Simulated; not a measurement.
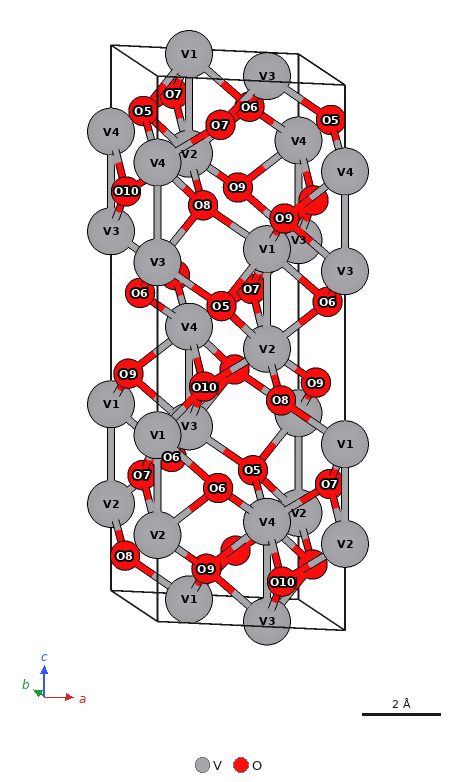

Fig. 1: The starting structure (ball-and-stick view of the cell 3 times as large as that of the calculation, set on its symmetry axes, seen slightly off an axis; atoms are numbered from 1 in the order of the input). Near neighbours in the crystal (not all of them lie inside the picture): V has 6 O at 2.02 to 2.09 Å and 1 V at 2.61 Å; O has 4 V at 2.02 to 2.09 Å.

Geometry relaxation, with input and output: V2O3 (part 1 of 3)

The run: geometry relaxation of V2O3 (R-3c, 10 atoms in the cell). Method and program: DFT, PBE, plane-wave PAW, default files, scalar-relativistic, spin-polarised.

Its volume is 1.06 times that of the source entry. It belongs to a series of runs on one base structure; here: volume scaled by 1.06, ions relaxed. Figures and captions count atoms from 1; the log counts them from 0 in places.

### Output
```
Warning: output.stress: scf.convergence.dr2_threshold = 1e-7 eV (the SCF's general default) is looser than the 1e-9 eV advised for a printed stress (1e-10 eV for each atom of the cell: 10). What an SCF threshold leaves in a stress goes as its square root, and in the free energy as the threshold itself, and one threshold admits the most on a small cell: of the crystals measured, under no hybrid functional and no lock of the moments, on runs that ended without the residual-converged pass, on stresses that held no estimate of that error, the worst erred by over 100 MPa in a component at 1e-7 eV an atom and by under 5 at 1e-10. Every solve of this run answers to scf.convergence.dr2_threshold, and the tensor of one is reported: a single SCF on the reported geometry and on this run's grids (its basis.xc_grid and basis.ecutrho_ratio typed), with scf.convergence.dr2_threshold at 1e-9 eV or tighter, prints it and tightens no other solve. Else set scf.convergence.dr2_threshold to 1e-9 eV or tighter. The threshold is an SCF's pass mark: one that does not reach it within its budget of iterations ends unconverged, or closes short of it on a stop that the run arms, and scf.convergence.dr2_threshold's page says what that costs each kind of run
Engine: dft, x86_64-unknown-linux-gnu
Pseudopotentials: kind: paw
Pseudopotential: V, paw, valence charge 13, recommended cutoff 420 eV (normal), V.paw
Pseudopotential: O, paw, valence charge 6, recommended cutoff 420 eV (normal), O.paw
Functional definition: PBE
  parameter kappa = 0.804
  parameter beta = 0.06672455060314922
  exchange = pbe_x(kappa = kappa, mu = beta*pi^2/3)
  correlation = pbe_c(beta = beta)
Crystal: 10 atoms, lattice volume = 104.548 Å³
Basis set: ecut = 420 eV, 2067 PW (Γ), exchange–correlation on 80×80×80 points (8 copies of the dense FFT grid, shifted against one another)
Bands: 58, of which v1, the nominal top of the filled ones, is band 44 counted from 1 (43 counted from 0)
Symmetry: 12 space group operations
Space group: R-3c (ITA 167), of the structure as read, at distance tolerance 4.7e-5 Å
Magnetic group: BNS 167.103 (UNI 1333), of the structure as read, at distance tolerance 4.7e-5 Å
k-points: 85 of 729
Non-local potential: V, projectors of the file, l = 0: 3, l = 1: 2, l = 2: 3, l = 3: 1
Non-local potential: O, projectors of the file, l = 0: 2, l = 1: 2, l = 2: 1
PAW form: soft (Blöchl's): semilocal exchange-correlation on the pseudo side does not see the compensation charge
PAW one-centre angular grid: V, 590 points (default); XC on 64 Gauss nodes
PAW one-centre angular grid: O, 110 points (default); XC on 64 Gauss nodes
Initial density: superposition of atomic densities (chi_scale 0.1, normalization cell, long waves kept (reshape's long-wave potential 0.00 eV rms))
Starting moments: Σ|m| = 8 μB on 4 of 10 sites
Initial wavefunctions: pseudopotential atomic-orbital guess
Functional: x = pbe(κ = 0.804, μ = 0.2195149727645171), c = pbe(β = 0.06672455060314922)
SCF iter   1: F=—  HF=-15060.399244 eV  |F-HF|=—  |Δ(HF+E_count)|=         —  Δρ=4.38e-2 (↑4.38e-2 ↓3.38e-2)  dr2=4.47e0  dr2_m=3.50e-1  M=6.989 μB ∫|m|=7.518 μB  β_m=0.30  ethr=3.10e-3  ⟨swp⟩=6.3  Hψ=32978  notcnv=0  defer=3
Mixer restart at iter 1: flushing history
preconditioner: auto → Kerker (q_TF=auto, 2.651 Å⁻¹)  [metal: Δε(μ)=0.001 eV  Ē_g=9.417 eV  σ=0.050 eV  W_gap=0.00  n_scr=34 (ndim 8)  ℏωp=27.2 eV  f_vac=0.000  D(μ)=12.54/eV (n_scr^D=180)]
spin=Collinear: Kerker preconditioning applied to the charge; magnetization (m = ρ↑ − ρ↓) channel mixes plain (no charge-response kernel on spin).
SCF iter   2: F=—  HF=-15061.276184 eV  |F-HF|=—  |Δ(HF+E_count)|=   8.77e-1  Δρ=2.87e-2 (↑2.87e-2 ↓2.47e-2)  dr2=2.32e0  dr2_m=1.92e-1  M=6.918 μB ∫|m|=7.397 μB  β_m=0.61  ethr=3.10e-3  ⟨swp⟩=2.0  Hψ=12871  notcnv=0  defer=588
SCF iter   3: F=—  HF=-15061.651650 eV  |F-HF|=—  |Δ(HF+E_count)|=   3.75e-1  Δρ=9.75e-3 (↑7.45e-3 ↓9.75e-3)  dr2=4.09e-1  dr2_m=2.04e-2  M=6.680 μB ∫|m|=7.065 μB  β_m=0.73  ethr=2.64e-3  ⟨swp⟩=2.1  Hψ=15032  notcnv=0  defer=588
SCF iter   4: F=—  HF=-15061.587916 eV  |F-HF|=—  |Δ(HF+E_count)|=   6.37e-2  Δρ=8.28e-3 (↑8.28e-3 ↓4.10e-3)  dr2=9.73e-2  dr2_m=1.77e-2  M=6.382 μB ∫|m|=6.711 μB  β_m=0.87  ethr=4.64e-4  ⟨swp⟩=2.7  Hψ=18273  notcnv=0  defer=641
SCF iter   5: F=—  HF=-15061.740836 eV  |F-HF|=—  |Δ(HF+E_count)|=         —  Δρ=1.67e-2 (↑1.67e-2 ↓1.46e-2)  dr2=2.69e-2  dr2_m=2.25e-1  M=5.185 μB ∫|m|=5.510 μB  β_m=0.87  ethr=1.11e-4  ⟨swp⟩=2.1  Hψ=16491  notcnv=0  defer=636
Mixer restart at iter 5: flushing history
SCF iter   6: F=—  HF=-15061.728408 eV  |F-HF|=—  |Δ(HF+E_count)|=   1.24e-2  Δρ=6.46e-3 (↑5.44e-3 ↓6.46e-3)  dr2=5.60e-3  dr2_m=3.22e-2  M=4.934 μB ∫|m|=5.232 μB  β_m=0.93  ethr=3.06e-5  ⟨swp⟩=2.1  Hψ=19535  notcnv=0  defer=595
SCF iter   7: F=—  HF=-15061.732247 eV  |F-HF|=—  |Δ(HF+E_count)|=   3.84e-3  Δρ=1.83e-3 (↑1.83e-3 ↓6.98e-4)  dr2=2.83e-3  dr2_m=9.25e-4  M=4.756 μB ∫|m|=5.025 μB  β_m=0.83  ethr=6.37e-6  ⟨swp⟩=2.1  Hψ=19549  notcnv=0  defer=569
SCF iter   8: F=—  HF=-15061.731535 eV  |F-HF|=—  |Δ(HF+E_count)|=   7.12e-4  Δρ=4.59e-4 (↑4.59e-4 ↓3.57e-4)  dr2=5.46e-4  dr2_m=5.88e-5  M=4.753 μB ∫|m|=5.021 μB  β_m=0.85  ethr=3.21e-6  ⟨swp⟩=2.1  Hψ=19289  notcnv=0  defer=573
SCF iter   9: F=—  HF=-15061.731595 eV  |F-HF|=—  |Δ(HF+E_count)|=   6.00e-5  Δρ=2.03e-4 (↑2.03e-4 ↓1.40e-4)  dr2=1.27e-4  dr2_m=5.67e-6  M=4.751 μB ∫|m|=5.017 μB  β_m=0.90  ethr=6.20e-7  ⟨swp⟩=2.0  Hψ=14210  notcnv=0  defer=573
SCF iter  10: F=—  HF=-15061.731633 eV  |F-HF|=—  |Δ(HF+E_count)|=   3.78e-5  Δρ=7.26e-5 (↑7.26e-5 ↓5.40e-5)  dr2=1.91e-5  dr2_m=1.46e-6  M=4.749 μB ∫|m|=5.015 μB  β_m=0.95  ethr=1.44e-7  ⟨swp⟩=2.0  Hψ=13975  notcnv=0  defer=573
SCF iter  11: F=-15061.731645 eV  HF=-15061.731644 eV  |F-HF|=2.41e-7  |Δ(HF+E_count)|=   1.14e-5  Δρ=3.38e-5 (↑3.38e-5 ↓1.70e-5)  dr2=2.79e-6  dr2_m=3.30e-7  M=4.747 μB ∫|m|=5.013 μB  ethr=1.14e-8  ⟨swp⟩=6.9  Hψ=61387  notcnv=0
SCF 1 converged in 11 iterations: F = -15061.731645 eV  dr2 = 2.79e-6
  greatest PAW one-centre occupation: 1.000 electrons in one spin orbital (limit 2), on the V atom at site 3 (counted from 0), in its partial waves of l = 0
relax step   1: F+E_penalty+E_count = -15061.73164464 eV  Δ(F+E_penalty+E_count) = +0.000e0 eV  max|allowed force component| = 2.109e-1 eV/Å  Δτ_max = 0.0000 Å  (11 SCF iters, dr2 threshold 1.00e-5 eV, accepted)
Initial density: handed on by an earlier stage of this run
Starting moments: Σ|m| = 8 μB on 4 of 10 sites; this step starts from the density that it was given
Initial wavefunctions: those handed on with the density
iter 1 solved again at ethr=3.36e-6 eV; its pass at ethr=3.10e-3 eV (dr2=2.96e-3 eV) is discarded
SCF iter   1: F=—  HF=-15061.741372 eV  |F-HF|=—  |Δ(HF+E_count)|=         —  Δρ=2.16e-3 (↑2.16e-3 ↓1.99e-3)  dr2=3.07e-3  dr2_m=2.56e-3  M=4.823 μB ∫|m|=5.086 μB  β_m=0.65  ethr=3.36e-6  ⟨swp⟩=2.0  Hψ=27433  notcnv=0  defer=572
preconditioner: auto → Kerker (q_TF=auto, 2.354 Å⁻¹)  [metal: Δε(μ)=0.007 eV  Ē_g=9.373 eV  σ=0.050 eV  W_gap=0.03  n_scr=20 (ndim 8)  ℏωp=27.2 eV  f_vac=0.027  D(μ)=4.61/eV (n_scr^D=46)]
spin=Collinear: Kerker preconditioning applied to the charge; magnetization (m = ρ↑ − ρ↓) channel mixes plain (no charge-response kernel on spin).
SCF iter   2: F=—  HF=-15061.742592 eV  |F-HF|=—  |Δ(HF+E_count)|=   1.22e-3  Δρ=9.38e-4 (↑9.38e-4 ↓8.44e-4)  dr2=6.29e-4  dr2_m=4.76e-4  M=4.832 μB ∫|m|=5.095 μB  β_m=0.65  ethr=3.36e-6  ⟨swp⟩=2.4  Hψ=15201  notcnv=0  defer=572
SCF iter   3: F=—  HF=-15061.742810 eV  |F-HF|=—  |Δ(HF+E_count)|=   2.17e-4  Δρ=1.44e-4 (↑1.13e-4 ↓1.44e-4)  dr2=3.07e-5  dr2_m=7.10e-6  M=4.840 μB ∫|m|=5.104 μB  β_m=0.69  ethr=7.15e-7  ⟨swp⟩=2.3  Hψ=16009  notcnv=0  defer=572
SCF iter   4: F=—  HF=-15061.742808 eV  |F-HF|=—  |Δ(HF+E_count)|=   2.09e-6  Δρ=5.01e-5 (↑5.01e-5 ↓4.70e-5)  dr2=3.19e-6  dr2_m=8.52e-7  M=4.841 μB ∫|m|=5.105 μB  β_m=0.84  ethr=3.48e-8  ⟨swp⟩=2.2  Hψ=14451  notcnv=0  defer=572
SCF iter   5: F=-15061.742810 eV  HF=-15061.742810 eV  |F-HF|=9.07e-8  |Δ(HF+E_count)|=   2.56e-6  Δρ=1.83e-5 (↑1.83e-5 ↓8.93e-6)  dr2=3.49e-7  dr2_m=6.06e-8  M=4.840 μB ∫|m|=5.105 μB  ethr=3.16e-9  ⟨swp⟩=6.5  Hψ=61143  notcnv=0
SCF 2 converged in 5 iterations: F = -15061.742810 eV  dr2 = 3.49e-7
relax step   2: F+E_penalty+E_count = -15061.74281006 eV  Δ(F+E_penalty+E_count) = -1.117e-2 eV  max|allowed force component| = 7.501e-2 eV/Å  Δτ_max = 0.0133 Å  (5 SCF iters, dr2 threshold 2.78e-6 eV, accepted)
SCF iter   1: F=—  HF=-15061.744024 eV  |F-HF|=—  |Δ(HF+E_count)|=         —  Δρ=4.41e-4 (↑4.41e-4 ↓3.99e-4)  dr2=1.40e-4  dr2_m=7.82e-5  M=4.858 μB ∫|m|=5.122 μB  β_m=0.65  ethr=3.40e-6  ⟨swp⟩=2.1  Hψ=18635  notcnv=0  defer=573
preconditioner: auto → Kerker (q_TF=auto, 2.354 Å⁻¹)  [metal: Δε(μ)=0.003 eV  Ē_g=9.386 eV  σ=0.050 eV  W_gap=0.02  n_scr=20 (ndim 8)  ℏωp=27.2 eV  f_vac=0.028  D(μ)=4.83/eV (n_scr^D=46)]
spin=Collinear: Kerker preconditioning applied to the charge; magnetization (m = ρ↑ − ρ↓) channel mixes plain (no charge-response kernel on spin).
SCF iter   2: F=—  HF=-15061.744052 eV  |F-HF|=—  |Δ(HF+E_count)|=   2.85e-5  Δρ=2.14e-4 (↑2.14e-4 ↓1.77e-4)  dr2=3.00e-5  dr2_m=2.01e-5  M=4.861 μB ∫|m|=5.125 μB  β_m=0.65  ethr=1.59e-7  ⟨swp⟩=2.1  Hψ=14804  notcnv=0  defer=573
SCF iter   3: F=—  HF=-15061.744062 eV  |F-HF|=—  |Δ(HF+E_count)|=   9.41e-6  Δρ=4.59e-5 (↑3.98e-5 ↓4.59e-5)  dr2=3.32e-6  dr2_m=8.01e-7  M=4.863 μB ∫|m|=5.127 μB  β_m=0.67  ethr=3.41e-8  ⟨swp⟩=2.5  Hψ=15778  notcnv=0  defer=573
SCF iter   4: F=—  HF=-15061.744061 eV  |F-HF|=—  |Δ(HF+E_count)|=   3.58e-7  Δρ=1.34e-5 (↑1.34e-5 ↓1.04e-5)  dr2=4.62e-7  dr2_m=3.23e-8  M=4.863 μB ∫|m|=5.128 μB  β_m=0.84  ethr=3.77e-9  ⟨swp⟩=2.0  Hψ=13828  notcnv=0  defer=573
SCF iter   5: F=—  HF=-15061.744061 eV  |F-HF|=—  |Δ(HF+E_count)|=   9.95e-8  Δρ=5.05e-6 (↑5.05e-6 ↓2.99e-6)  dr2=7.08e-8  dr2_m=3.88e-9  M=4.863 μB ∫|m|=5.128 μB  β_m=0.88  ethr=5.25e-10  ⟨swp⟩=2.0  Hψ=13195  notcnv=0  defer=573
SCF iter   6: F=-15061.744061 eV  HF=-15061.744061 eV  |F-HF|=3.47e-9  |Δ(HF+E_count)|=   2.50e-8  Δρ=1.67e-6 (↑1.67e-6 ↓1.61e-6)  dr2=1.43e-8  dr2_m=2.12e-10  M=4.863 μB ∫|m|=5.128 μB  ethr=8.04e-11  ⟨swp⟩=5.2  Hψ=53445  notcnv=0
SCF 3 converged in 6 iterations: F = -15061.744061 eV  dr2 = 1.43e-8
relax step   3: F+E_penalty+E_count = -15061.74406139 eV  Δ(F+E_penalty+E_count) = -1.251e-3 eV  max|allowed force component| = 5.141e-2 eV/Å  Δτ_max = 0.0047 Å  (6 SCF iters, accepted)
SCF iter   1: F=—  HF=-15061.744582 eV  |F-HF|=—  |Δ(HF+E_count)|=         —  Δρ=8.27e-4 (↑8.27e-4 ↓7.70e-4)  dr2=8.76e-4  dr2_m=4.21e-4  M=4.844 μB ∫|m|=5.108 μB  β_m=0.65  ethr=1.43e-6  ⟨swp⟩=3.4  Hψ=25540  notcnv=0  defer=573
preconditioner: auto → Kerker (q_TF=auto, 2.354 Å⁻¹)  [metal: Δε(μ)=0.007 eV  Ē_g=9.388 eV  σ=0.050 eV  W_gap=0.03  n_scr=20 (ndim 8)  ℏωp=27.2 eV  f_vac=0.028  D(μ)=4.82/eV (n_scr^D=46)]
spin=Collinear: Kerker preconditioning applied to the charge; magnetization (m = ρ↑ − ρ↓) channel mixes plain (no charge-response kernel on spin).
SCF iter   2: F=—  HF=-15061.744678 eV  |F-HF|=—  |Δ(HF+E_count)|=   9.57e-5  Δρ=3.34e-4 (↑3.32e-4 ↓3.34e-4)  dr2=2.34e-4  dr2_m=6.43e-5  M=4.842 μB ∫|m|=5.107 μB  β_m=0.65  ethr=9.96e-7  ⟨swp⟩=2.5  Hψ=15574  notcnv=0  defer=573
SCF iter   3: F=—  HF=-15061.744673 eV  |F-HF|=—  |Δ(HF+E_count)|=   4.63e-6  Δρ=5.38e-5 (↑4.87e-5 ↓5.38e-5)  dr2=1.35e-5  dr2_m=2.88e-7  M=4.841 μB ∫|m|=5.105 μB  β_m=0.69  ethr=2.66e-7  ⟨swp⟩=2.0  Hψ=14342  notcnv=0  defer=573
SCF iter   4: F=—  HF=-15061.744670 eV  |F-HF|=—  |Δ(HF+E_count)|=   2.99e-6  Δρ=2.55e-5 (↑2.50e-5 ↓2.55e-5)  dr2=2.97e-6  dr2_m=1.66e-7  M=4.841 μB ∫|m|=5.105 μB  β_m=0.85  ethr=1.54e-8  ⟨swp⟩=2.0  Hψ=13305  notcnv=0  defer=573
SCF iter   5: F=—  HF=-15061.744670 eV  |F-HF|=—  |Δ(HF+E_count)|=   3.90e-7  Δρ=8.47e-6 (↑8.47e-6 ↓8.10e-6)  dr2=3.16e-7  dr2_m=4.97e-10  M=4.841 μB ∫|m|=5.105 μB  β_m=0.92  ethr=3.38e-9  ⟨swp⟩=2.0  Hψ=13687  notcnv=0  defer=573
SCF iter   6: F=—  HF=-15061.744670 eV  |F-HF|=—  |Δ(HF+E_count)|=   2.16e-7  Δρ=4.02e-6 (↑4.02e-6 ↓2.66e-6)  dr2=4.76e-8  dr2_m=1.08e-9  M=4.841 μB ∫|m|=5.105 μB  β_m=0.96  ethr=3.59e-10  ⟨swp⟩=2.0  Hψ=14572  notcnv=0  defer=573
SCF iter   7: F=-15061.744670 eV  HF=-15061.744670 eV  |F-HF|=1.67e-9  |Δ(HF+E_count)|=   3.52e-8  Δρ=1.73e-6 (↑1.73e-6 ↓1.02e-6)  dr2=5.93e-9  dr2_m=2.85e-10  M=4.841 μB ∫|m|=5.105 μB  ethr=5.40e-11  ⟨swp⟩=5.6  Hψ=52404  notcnv=0
SCF 4 converged in 7 iterations: F = -15061.744670 eV  dr2 = 5.93e-9
relax step   4: F+E_penalty+E_count = -15061.74467000 eV  Δ(F+E_penalty+E_count) = -6.086e-4 eV  max|allowed force component| = 4.187e-3 eV/Å  Δτ_max = 0.0050 Å  (7 SCF iters, accepted)
```

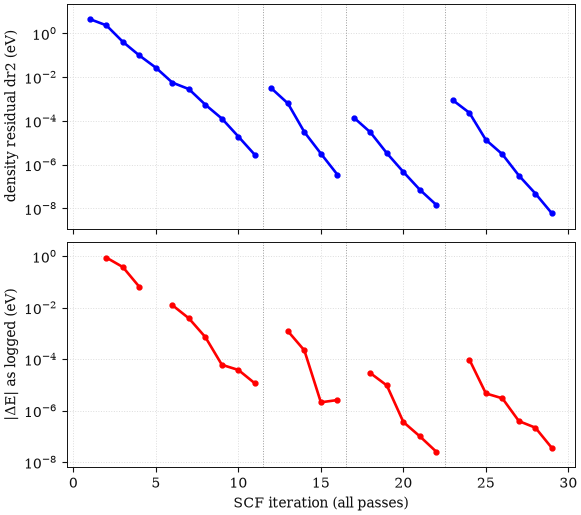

Fig. 2: Convergence of the self-consistent field: density residual dr2 and size of the energy change against the SCF iteration. The dotted lines part the SCF passes of the relaxation: geometry steps, rejected trials and re-solves on a re-selected basis. The passes take 11, 5, 6 and 7 iterations.

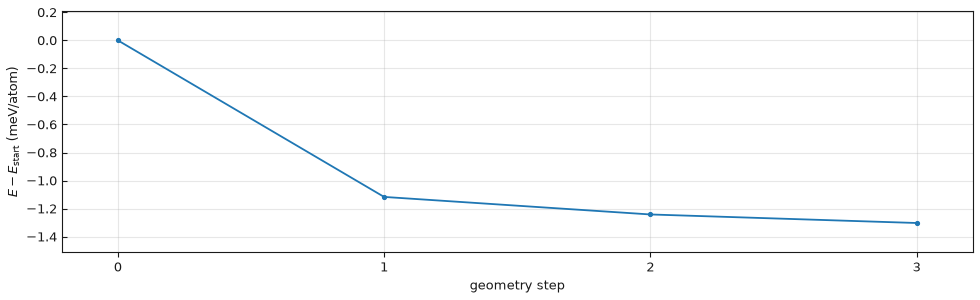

Fig. 3: Progress of the relaxation, step by step (the first geometry is step 0 here and step 1 in the log).

The run behind this (10 atoms in its input) needed 23 s of wall time on 4 threads of AMD EPYC 9R45 (Zen 5), with a peak memory of 1.2 GiB. The command was `dft run input.yaml --threads 4 --pin off --max-ram 8192MiB --backend cpu --events-out ev --progress --plain --runs-dir out`. The host was shared with other jobs. The program was a development build.
